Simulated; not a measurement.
Input

```
crystal:
  lattice:
    - [10.7666291499, 0.0, 0.0]
    - [0.0, 10.7666291499, 0.0]
    - [0.0, 0.0, 9.1193655886]
  atoms:
    - { symbol: Ba, position: [0.0, 0.0, 0.197672899] }
    - { symbol: Ba, position: [0.5, 0.5, 0.697672899] }
    - { symbol: Ba, position: [0.190660228, 0.6047912498, 0.3745284804] }
    - { symbol: Ba, position: [0.6047912498, 0.809339772, 0.3745284804] }
    - { symbol: Ba, position: [0.3952087502, 0.190660228, 0.3745284804] }
    - { symbol: Ba, position: [0.809339772, 0.3952087502, 0.3745284804] }
    - { symbol: Ba, position: [0.690660228, 0.8952087502, 0.8745284804] }
    - { symbol: Ba, position: [0.309339772, 0.1047912498, 0.8745284804] }
    - { symbol: Ba, position: [0.8952087502, 0.309339772, 0.8745284804] }
    - { symbol: Ba, position: [0.1047912498, 0.690660228, 0.8745284804] }
    - { symbol: In, position: [0.6851143232, 0.571957153, 0.0297340311] }
    - { symbol: In, position: [0.3148856768, 0.428042847, 0.0297340311] }
    - { symbol: In, position: [0.428042847, 0.6851143232, 0.0297340311] }
    - { symbol: In, position: [0.571957153, 0.3148856768, 0.0297340311] }
    - { symbol: In, position: [0.928042847, 0.8148856768, 0.5297340311] }
    - { symbol: In, position: [0.8148856768, 0.071957153, 0.5297340311] }
    - { symbol: In, position: [0.1851143232, 0.928042847, 0.5297340311] }
    - { symbol: In, position: [0.071957153, 0.1851143232, 0.5297340311] }
    - { symbol: Bi, position: [0.0, 0.0, 0.8120339207] }
    - { symbol: Bi, position: [0.5, 0.5, 0.3120339207] }
    - { symbol: Bi, position: [0.890394182, 0.6903004387, 0.1937557835] }
    - { symbol: Bi, position: [0.109605818, 0.3096995613, 0.1937557835] }
    - { symbol: Bi, position: [0.3096995613, 0.890394182, 0.1937557835] }
    - { symbol: Bi, position: [0.6903004387, 0.109605818, 0.1937557835] }
    - { symbol: Bi, position: [0.8096995613, 0.609605818, 0.6937557835] }
    - { symbol: Bi, position: [0.609605818, 0.1903004387, 0.6937557835] }
    - { symbol: Bi, position: [0.390394182, 0.8096995613, 0.6937557835] }
    - { symbol: Bi, position: [0.1903004387, 0.390394182, 0.6937557835] }
basis:
  ecutwfc: 420
kpoints:
  mp_grid: { grid: [4, 4, 4] }
hamiltonian:
  xc: pbesol
scf:
  occupations: { method: gaussian, width: 0.1 }
output:
  forces: true
  stress: true
  eigenvalues: true
  write_density: true
  write_potential: true
  elf: true
  volumetric_format: npy
relax:
  adjacent_minimum: "off"
  f_tol: 0.005
  max_steps: 50
  cell: { stress_tol: 0.05 }
```

Launched as:

```sh
dft run input.yaml --threads 8 --pin off --max-ram 22528MiB --backend cpu --events-out ev --progress --plain --runs-dir out
```

Below, planes, directions and counts refer to the conventional cell (a = 10.57 Å, b = 10.57 Å, c = 8.88 Å, α = 90.00°, β = 90.00°, γ = 90.00°).

The fields are those of the relaxed geometry.

Space group P4nc; a cell that goes back to a database of computed crystals (as listed there, or changed since), not necessarily the ambient phase.

Theory: DFT PBEsol, scalar-relativistic, plane waves, PAW.

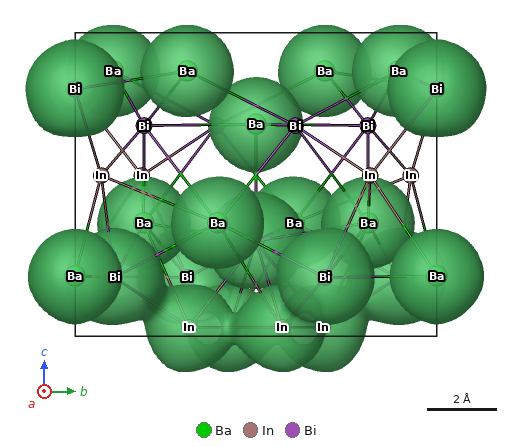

Ba$_{5}$In$_{4}$Bi$_{5}$. Isosurface of the valence pseudo-density at 0.2 e/Å³ (green), seen along the a axis. Sticks mark near contacts.

In a PAW calculation such maps are meaningful between the atoms, not at the nuclei.

### How is the density connected at this value?

At this value the density breaks into separate islands; it holds about 85 % of the electrons treated as valence (semicore included). It bridges the shortest In–Bi (2.91 Å) and In–In (2.96 Å) contacts, where the density stays above the isovalue. It is pinched off along the shortest Ba–Bi (3.42 Å) and Ba–In (3.61 Å) contacts. On the grid the lowest density along these lines, outside the cores, is 0.29 e/Å³ (In–Bi, 2.91 Å), 0.24 e/Å³ (In–In, 2.96 Å), 0.14 e/Å³ (Ba–Bi, 3.42 Å) and 0.09 e/Å³ (Ba–In, 3.61 Å).

Cost: the PBEsol cell relaxation behind this (28 atoms in its input) took 4.2 min of wall time on 8 threads of Intel Xeon 6975P-C (Granite Rapids), with a peak memory of 8.7 GiB. The host was shared with other jobs. The program was a development build.
